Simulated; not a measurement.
System: In₂Au, space group Fm-3m (No. 225).

The given structure:
```yaml
crystal:
  lattice:
    - [0.00000, 3.23417, 3.23417]
    - [3.23417, 0.00000, 3.23417]
    - [3.23417, 3.23417, 0.00000]
  atoms:
    - { symbol: In, position: [0.25000, 0.25000, 0.25000] }
    - { symbol: In, position: [0.75000, 0.75000, 0.75000] }
    - { symbol: Au, position: [0.00000, 0.00000, 0.00000] }
```

Calculation: harmonic phonon frequencies at the zone centre with atoms at rest in the given cell, without the long-range term of polar modes, the three translations left out, imaginary frequencies are negative; plane waves with PAW datasets, Γ-centred k mesh. Level: LDA, no spin polarisation.

```tsv
setting	value
wave cutoff	420 eV
k mesh	12×12×12
occupations	Fermi–Dirac
smearing width	0.15 eV
pressure	0 GPa
phonon method	linear response
```

What does the calculation give for the zone-centre optical phonon frequencies (the three acoustic modes are left out)?

No frequency is imaginary, so the structure is stable to these displacements (zone-boundary modes weren't tested here). The highest mode lies at 126.2 cm⁻¹. The optical modes lie at 120.4 (×3), 126.2 (×3) cm⁻¹.

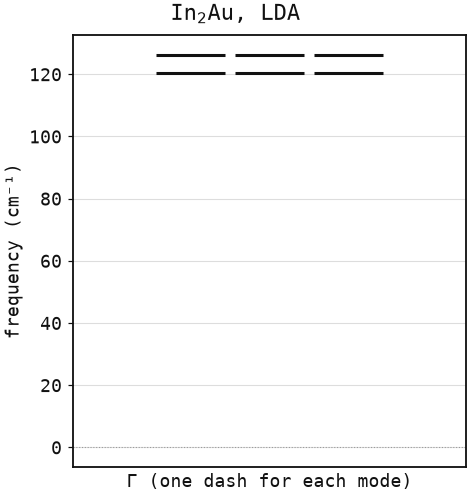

Caveats: metal sensitive to the k mesh.

Time and hardware: a run of the LDA phonon calculation behind this took 74 s on one thread of Arm Neoverse V2, with a peak memory of 1.2 GiB. Command: `dft run input.yaml --threads 1 --pin off --max-ram 3072MiB --backend cpu --events-out ev --progress --plain --runs-dir out`. The host was shared, and the program was a development build.
